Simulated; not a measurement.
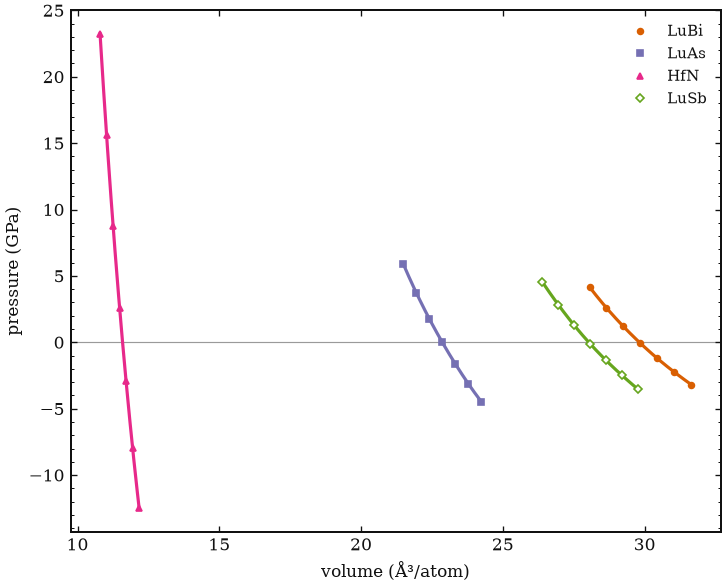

The figure shows the pressure against volume, with one curve for each compound, for HfN, LuAs, LuBi and LuSb (all in space group Fm-3m (No. 225)).

Calculation: all-electron LAPW DFT, no spin polarisation; energies at scaled volumes of the given cell, shape and fractions fixed, counted from the fit's minimum, third-order Birch-Murnaghan fit. Level: r2SCAN.

occupations Fermi–Dirac; smearing width 0.05 eV; potentials all electron LAPW, scalar relativistic.

Settings that differ: LuBi: k mesh 8×8×8; LuAs: k mesh 8×8×8; HfN: k mesh 10×10×10; LuSb: k mesh 8×8×8.

### Order the curves by fitted equilibrium volume, smallest first.

HfN 11.587, LuAs 22.859, LuSb 28.030, LuBi 29.811 Å³/atom.

### Order the curves by fitted bulk modulus, smallest first.

LuBi 60.3, LuSb 66.4, LuAs 84.9, HfN 281.7 GPa.

### For LuBi: what does the pressure do across the range?

It falls from 4.16 GPa at volume 28.06 Å³/atom to −3.18 GPa at 31.64 Å³/atom, and changes sign near 29.81 Å³/atom.

### For LuAs: read off the course of the pressure.

It falls from 5.88 GPa at volume 21.49 Å³/atom to −4.46 GPa at 24.23 Å³/atom, and changes sign near 22.86 Å³/atom.

Limits of the calculation: spin-orbit coupling left out, heavy elements (LuBi).

Run times: 4 timed runs behind this (r2SCAN equation of state; inputs of 2 atoms) needed 40 s to 1.7 min of wall time each, on one thread of various AMD EPYC and Intel Xeon processors. The hosts were shared, so the times are rough. The program was a development build.
